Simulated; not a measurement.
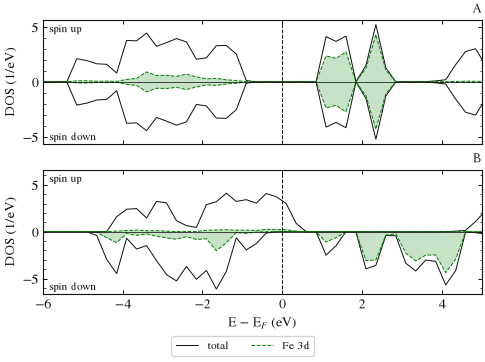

Spin-resolved densities of states of RbFeS₂, space group C2/c, 8 atoms in the cell, a database entry, rescaled, in two magnetic states on the same cell (spin down negative; each from its own Fermi level). Method: DFT with r2SCAN, PAW plane waves, Ueff = 5.87 eV on Fe d, spin-polarised, 3×3×4 k mesh, 500 eV cutoff, Fermi-Dirac smearing of 0.1 eV.

Which panel is which state: antiferromagnetic and ferromagnetic?

A is antiferromagnetic (net moment 0.0 μB, local moments 8.4 μB in all, gap 1.74 eV); B is ferromagnetic (net moment 8.0 μB, local moments 8.4 μB in all, half-metal). Unequal spin channels mark a net moment; equal ones mean that moments cancel or are absent.

Which of these states is lowest in energy?

The antiferromagnetic one; the ferromagnetic state lies 85 meV an atom higher. Other orders weren't compared here.

Two timed runs behind this (inputs of 8 atoms) needed 6.9 min of wall time each, on one thread (processor not recorded). The program was a development build.
